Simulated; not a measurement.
System: GaAs, space group F-43m (No. 216).

Structure:
```xyz
2
Lattice="0.0000 2.8332 2.8332 2.8332 0.0000 2.8332 2.8332 2.8332 0.0000" Properties=species:S:1:pos:R:3 pbc="T T T"
Ga    0.0000    0.0000    0.0000
As    4.2498    4.2498    4.2498
```

Method: biaxial strain in the xy plane and strain along z of a crystal, fractional coordinates fixed, by plane-wave density functional theory with PAW datasets, free energies less that of the undisturbed cell. Level: r2SCAN, no spin polarisation.

wave cutoff 500 eV; k mesh 8×8×8; occupations Gaussian; smearing width 0.05 eV; k shift (0, 0, 0) (mesh steps); start relaxed.

What does the calculation give for the map of the energy change over strain zz and strain xx = yy? The grid: strain zz −0.05, −0.025, 0, 0.025, 0.05 ; strain xx = yy −0.05, −0.025, 0, 0.025, 0.05.

At the origin the energy is lower than all eight neighbouring grid points, so a minimum lies at or close to the given structure. The energy change is least, 0 meV/atom, at strain zz of 0 and strain xx = yy of 0, and largest, 139 meV/atom, at strain zz of −0.05 and strain xx = yy of −0.05. Near the origin the softest direction lies along strain zz, turned by about 21° so that strain xx = yy takes the opposite sign; the curvature across the valley is 4.8 times that along it.

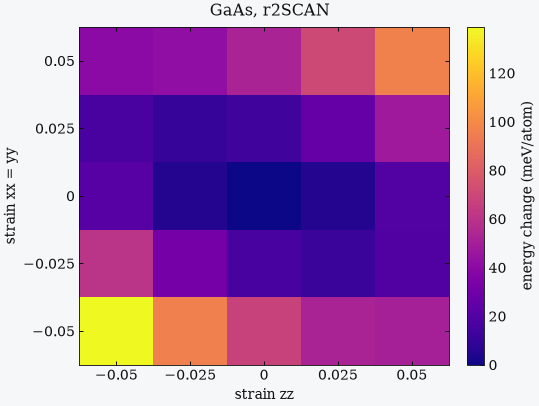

Limits of the calculation: gap closes along the scan on a mesh chosen for the insulator.

Time and hardware: 25 of the runs behind this (r2SCAN single point; inputs of 2 atoms) took 3 to 7.9 s of wall time each (median 5.7 s), on 1 to 2 threads of Arm Neoverse V1. Launch command of the longest: `dft run input.yaml --threads 2 --pin off --max-ram 5120MiB --backend cpu --events-out ev --progress --plain --runs-dir out`. The hosts were shared, so the times are rough. The program was a development build.
